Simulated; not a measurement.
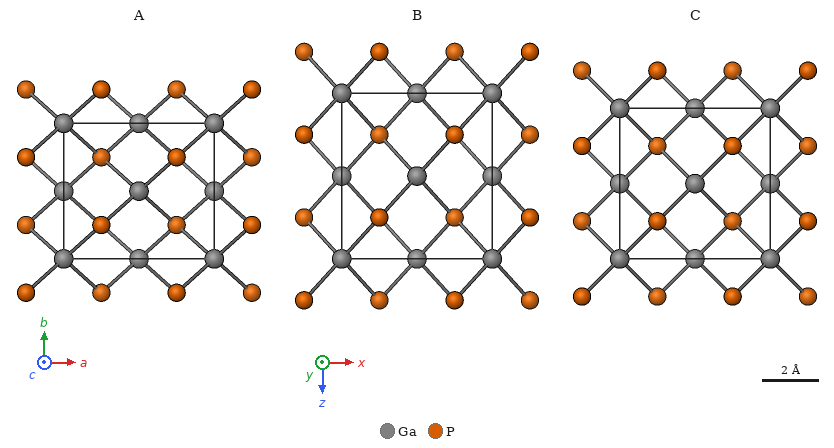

Energy scan for a crystal of GaP (F-43m), in which the cell is strained along z alone, with the atoms kept at their fractional coordinates. x, y and z are the Cartesian axes of the input. Style: ball-and-stick. Shown: the conventional cell (4 times the calculation's cell), along the c axis. Lengths and directions refer to the drawn axes.

All numbers below come from DFT r2SCAN, scalar-relativistic, plane waves, PAW. Set-up: plane-wave cutoff 500 eV; k-point mesh 8 × 8 × 8; occupations gaussian; smearing width 0.05 eV; no spin polarisation. Energies (free energies at the smearing named) are counted from the cell as listed in its source, which wasn't relaxed.

**Order these geometries by energy, lowest first.**

Lowest first: C (the strain 0.00, 0.0 meV/atom), B (the strain 0.10, 82.6 meV/atom), A (the strain −0.10, 97.0 meV/atom). Over the whole scan: the lowest computed point lies at the strain 0.00 (0.0 meV/atom). The distortion takes the space group from F-43m to I-4m2. At the strain −0.10 the cell of the drawing goes b 5.450 → 4.905 Å.

Cost: 10 of the runs behind this (r2SCAN single point; inputs of 2 atoms) took 6.7 to 15 s of wall time each (median 13 s), on one thread of AMD EPYC (Zen 3) or Intel Xeon at 2.5 GHz (Skylake/Cascade Lake). The hosts were shared, and the program was a development build.
